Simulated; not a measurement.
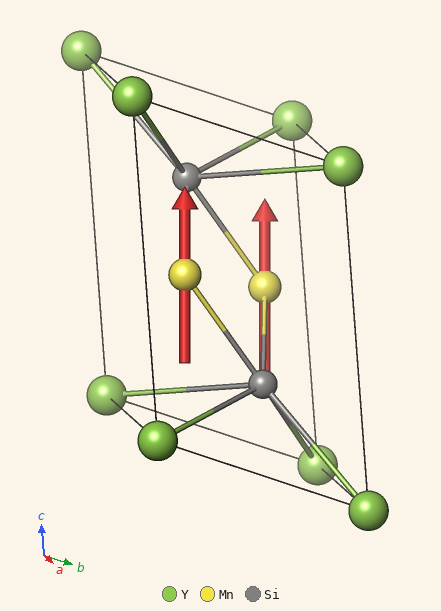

A ball-and-stick rendering, viewed slightly off an axis. The wireframe shows the cell (the run's own, in a reduced setting). Arrows are the site magnetic moments above 0.25 μB (those induced on non-metal atoms are left out); longer means larger, and red and blue are up and down (without spin-orbit coupling the axis itself is arbitrary).

This is the state reached for YMn₂Si₂. The calculation used DFT PBEsol, scalar-relativistic, plane waves, PAW, with a kinetic-energy cutoff of 420 eV, k-points about 0.19 Å⁻¹ apart, Gaussian smearing of 0.1 eV, collinear spins.

### Describe the spin arrangement.

Ferromagnetic (within this cell). Site moments: 2 Mn +1.6 μB. The net spin moment of the whole cell is 3.3 μB.

The structure was taken from a structure based on an entry of the Crystallography Open Database. It was relaxed at fixed volume with DFT PBEsol, scalar-relativistic, plane waves, PAW.

At this level of theory the run's own cell isn't at rest (compressed, at 5 GPa), so its distances can differ from those at equilibrium, the more so the softer the solid, and its magnetic state may change on relaxation.

Time and hardware: a run of the PBEsol fixed-volume relaxation behind this (5 atoms in its input) took 3.8 min of wall time on one thread of Arm Neoverse V1, with a peak memory of 0.8 GiB. The command was `dft run input.yaml --threads 1 --pin off --max-ram 2560MiB --backend cpu --events-out ev --progress --plain --runs-dir out`. The host was shared with other jobs. The program was a development build.
